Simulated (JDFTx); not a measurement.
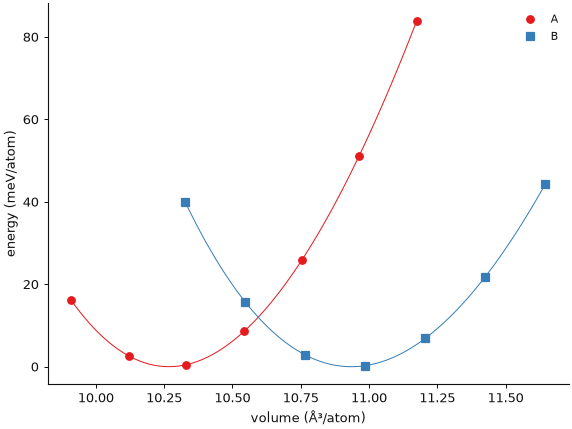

The figure compares two calculations of the energy against volume, each curve from its own zero. The first is for WC, space group Fm-3m (No. 225).

The cell holds 2 atoms.

Computed with JDFTx 1.7.0 (patched build): plane-wave DFT, no spin polarisation; energies at scaled volumes of the given cell, shape and fractions fixed, counted from the fit's minimum, third-order Birch-Murnaghan fit. Level: PBEsol.

```csv
setting,value
k mesh,10×10×10
occupations,Fermi–Dirac
smearing width,0.05 eV
potentials,PseudoDojo SR PBEsol 0.4.1 standard
wave cutoff,1116 eV
density cutoff,8925 eV
```

In the second, W is replaced by Ta on all its sites, which gives TaC in the same structure.

### Which of A and B is the second calculation, and what did the change do?

B. The equilibrium volume rises from 10.27 to 10.94 Å³/atom (+6.5 %) and the bulk modulus falls from 389 to 343 GPa (−12 %).

V0 and the bulk modulus come from third-order Birch–Murnaghan fits.
